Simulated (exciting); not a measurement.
# LaSb (Fm-3m) in exciting: single point with PBE

Aim: the single point of LaSb with PBE.

Program: exciting sodium. These are calculated values, not measurements. Logs are shortened: lines on timing, memory, paths and dates and some standing lists are left out, and cuts for length are marked.

## (1) The crystal as given

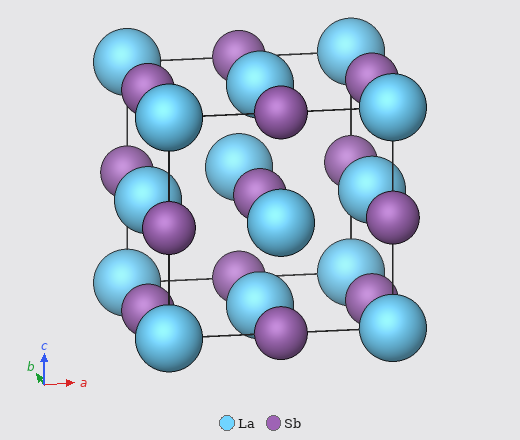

The structure, seen slightly off an axis (lanthanum blue, antimony purple).

## (2) Single point, PBE

Input file input.xml:

```xml
<input>
  <title>LaSb</title>
  <structure speciespath="./" tshift="false">
    <crystal scale="1">
      <basevect>8.672185641118 0.000000000000 0.000000000000</basevect>
      <basevect>4.336092820559 7.510333071634 0.000000000000</basevect>
      <basevect>4.336092820559 2.503444357211 7.080809925102</basevect>
    </crystal>
    <species speciesfile="La.xml" rmt="2.3">
      <atom coord="0.000000000000 0.000000000000 0.000000000000"/>
    </species>
    <species speciesfile="Sb.xml" rmt="2.3">
      <atom coord="0.500000000000 0.500000000000 0.500000000000"/>
    </species>
  </structure>
  <groundstate do="fromscratch" ngridk="7 7 7" rgkmax="9.5" gmaxvr="14" lmaxapw="10" lmaxmat="10" lmaxvr="8" xctype="GGA_PBE" stype="Gaussian" swidth="0.00183747" nempty="16" ValenceRelativity="iora*" epsengy="1e-05" epspot="1e-05" maxscl="60" tforce="true" outputlevel="normal"/>
</input>
```

Potentials or basis: all-electron LAPW+lo, shipped species files, valence relativity iora*.

Run with:

```sh
OMP_NUM_THREADS=1 exciting_smp
```

INFO.OUT:

```text
================================================================================
EXCITING SODIUM started
[... 10 lines left out ...]

 Lattice vectors (cartesian) :
      8.6721856411      0.0000000000      0.0000000000
      4.3360928206      7.5103330716      0.0000000000
      4.3360928206      2.5034443572      7.0808099251

 Reciprocal lattice vectors (cartesian) :
      0.7245215413     -0.4183027069     -0.2957846806
      0.0000000000      0.8366054138     -0.2957846806
      0.0000000000      0.0000000000      0.8873540419

 Unit cell volume                           :     461.1802498107
 Brillouin zone volume                      :       0.5378595756

 Species :    1 (La)
     parameters loaded from                 :    La.xml
     name                                   :    lanthanum
     nuclear charge                         :     -57.00000000
     electronic charge                      :      57.00000000
     atomic mass                            :  253209.23640000
     muffin-tin radius                      :       2.30000000
     # of radial points in muffin-tin       :     450

     atomic positions (lattice) :
       1 :   0.00000000  0.00000000  0.00000000

 Species :    2 (Sb)
     parameters loaded from                 :    Sb.xml
     name                                   :    antimony
     nuclear charge                         :     -51.00000000
     electronic charge                      :      51.00000000
     atomic mass                            :  221954.90190000
     muffin-tin radius                      :       2.30000000
     # of radial points in muffin-tin       :     400

     atomic positions (lattice) :
       1 :   0.50000000  0.50000000  0.50000000

 Total number of atoms per unit cell        :       2

 Spin treatment                             :    spin-unpolarised

 Number of Bravais lattice symmetries       :      48
 Number of crystal symmetries               :      48

 k-point grid                               :       7    7    7
 Total number of k-points                   :      20
 k-point set is reduced with crystal symmetries

 R^MT_min * |G+k|_max (rgkmax)              :       9.50000000
 Species with R^MT_min                      :       1 (La)
 Maximum |G+k| for APW functions            :       4.13043478
 Maximum |G| for potential and density      :      14.00000000

 G-vector grid sizes                        :      40    40    40
 Total number of G-vectors                  :   21331

 Maximum angular momentum used for
     APW functions                          :      10
     computing H and O matrix elements      :      10
     potential and density                  :       8
     inner part of muffin-tin               :       2

 Total nuclear charge                       :    -108.00000000
 Total electronic charge                    :     108.00000000
 Total core charge                          :      82.00000000
 Total valence charge                       :      26.00000000

 Number of empty states                     :      16
 Total number of valence states             :      30

 Maximum Hamiltonian size                   :     586
 Maximum number of plane-waves              :     559
 Total number of local-orbitals             :      27

 Exchange-correlation type                  :      20
     Perdew-Burke-Ernzerhof, Phys. Rev. Lett. 77, 3865 (1996)
     Generalised gradient approximation (GGA)

 Smearing scheme                            :    Gaussian
 Smearing width                             :       0.00183747

[... 17 lines left out ...]
+ SCF iteration number :    1                                                  +
++++++++++++++++++++++++++++++++++++++++++++++++++++++++++++++++++++++++++++++++
 Total energy                               :    -14983.59438259
 _______________________________________________________________
 Fermi energy                               :         0.25870280
 Kinetic energy                             :     15934.20164612
 Coulomb energy                             :    -30542.84851146
 Exchange energy                            :      -369.05633579
 Correlation energy                         :        -5.89118146

 DOS at Fermi energy (states/Ha/cell)       :        14.23591069

 Electron charges :
     core                                   :        82.00000000
     core leakage                           :         0.00707041
     valence                                :        26.00000000
     interstitial                           :         6.44976069
     charge in muffin-tin spheres :
                  atom     1    La          :        53.20016619
                  atom     2    Sb          :        48.35007313
     total charge in muffin-tins            :       101.55023931
     total charge                           :       108.00000000

++++++++++++++++++++++++++++++++++++++++++++++++++++++++++++++++++++++++++++++++
+ SCF iteration number :    2                                                  +
++++++++++++++++++++++++++++++++++++++++++++++++++++++++++++++++++++++++++++++++
 Total energy                               :    -14982.90028844
 _______________________________________________________________
 Fermi energy                               :         0.26091268
 Kinetic energy                             :     15934.54440211
 Coulomb energy                             :    -30542.50535265
 Exchange energy                            :      -369.04739741
 Correlation energy                         :        -5.89194048

 DOS at Fermi energy (states/Ha/cell)       :        20.03529581

 Electron charges :
     core                                   :        82.00000000
     core leakage                           :         0.00707021
     valence                                :        26.00000000
     interstitial                           :         6.46675318
     charge in muffin-tin spheres :
                  atom     1    La          :        53.23020110
                  atom     2    Sb          :        48.30304572
     total charge in muffin-tins            :       101.53324682
     total charge                           :       108.00000000
[... 296 lines left out ...]
++++++++++++++++++++++++++++++++++++++++++++++++++++++++++++++++++++++++++++++++
+ SCF iteration number :   13                                                  +
++++++++++++++++++++++++++++++++++++++++++++++++++++++++++++++++++++++++++++++++
 Total energy                               :    -14981.39829917
 _______________________________________________________________
 Fermi energy                               :         0.26777714
 Kinetic energy                             :     15935.30616008
 Coulomb energy                             :    -30541.77676265
 Exchange energy                            :      -369.03510982
 Correlation energy                         :        -5.89258678

 DOS at Fermi energy (states/Ha/cell)       :        17.60313637

 Electron charges :
     core                                   :        82.00000000
     core leakage                           :         0.00705295
     valence                                :        26.00000000
     interstitial                           :         6.48680545
     charge in muffin-tin spheres :
                  atom     1    La          :        53.24505566
                  atom     2    Sb          :        48.26813889
     total charge in muffin-tins            :       101.51319455
     total charge                           :       108.00000000

 RMS change in effective potential (target) :  0.452991E-08  ( 0.100000E-04)
 Absolute change in total energy   (target) :  0.152014E-05  ( 0.100000E-04)
 Charge distance                   (target) :  0.878015E-09  ( 0.100000E-04)
 Abs. change in max-nonIBS-force   (target) :   0.00000      ( 0.500000E-04)

++++++++++++++++++++++++++++++++++++++++++++++++++++++++++++++++++++++++++++++++
| Convergency criteria checked for the last 2 iterations                       +
| Convergence targets achieved. Performing final SCF iteration                 +
++++++++++++++++++++++++++++++++++++++++++++++++++++++++++++++++++++++++++++++++
 Total energy                               :    -14981.39829777
 _______________________________________________________________
 Fermi energy                               :         0.26777714
 Kinetic energy                             :     15935.30616064
 Coulomb energy                             :    -30541.77676184
 Exchange energy                            :      -369.03510978
 Correlation energy                         :        -5.89258678

 DOS at Fermi energy (states/Ha/cell)       :        17.60313093

 Electron charges :
     core                                   :        82.00000000
     core leakage                           :         0.00705295
     valence                                :        26.00000000
     interstitial                           :         6.48680545
     charge in muffin-tin spheres :
                  atom     1    La          :        53.24505566
                  atom     2    Sb          :        48.26813889
     total charge in muffin-tins            :       101.51319455
     total charge                           :       108.00000000

++++++++++++++++++++++++++++++++++++++++++++++++++++++++++++++++++++++++++++++++
+ Self-consistent loop stopped                                                 +
++++++++++++++++++++++++++++++++++++++++++++++++++++++++++++++++++++++++++++++++
 STATE.OUT is written

--------------------------------------------------------------------------------
- Writing atomic positions and forces                                          -
--------------------------------------------------------------------------------

 Atomic positions (lattice) :
 atom     1  La  :     0.00000000    0.00000000    0.00000000
 atom     2  Sb  :     0.50000000    0.50000000    0.50000000

 Total atomic forces including IBS (cartesian) :
 atom     1  La  :    -0.00000000   -0.00000000    0.00000000
 atom     2  Sb  :     0.00000000    0.00000000   -0.00000000

 Atomic force components including IBS (cartesian) :
 atom     1  La  :     0.00000000    0.00000000    0.00000000   HF force
                 :    -0.00000000   -0.00000000    0.00000000   core correction
                 :     0.00000000    0.00000000    0.00000000   IBS correction
 atom     2  Sb  :    -0.00000000   -0.00000000   -0.00000000   HF force
                 :     0.00000000    0.00000000   -0.00000000   core correction
                 :    -0.00000000   -0.00000000   -0.00000000   IBS correction

********************************************************************************
[... 7 lines left out ...]
| EXCITING SODIUM stopped                                                      =
================================================================================
```

Wall time 2 min (1 thread of Arm Neoverse V2, shared host); peak memory 0.16 GiB.

Results:

- Free energy: -407664.6164 eV
- Band gap on the k mesh: none (metal or under the smearing width)
- All electrons inside the program's atomic spheres: La 53.25; Sb 48.27 (radii La 2.3, Sb 2.3 bohr)

The run has no spin-orbit coupling, so splittings on La, Sb are missing.
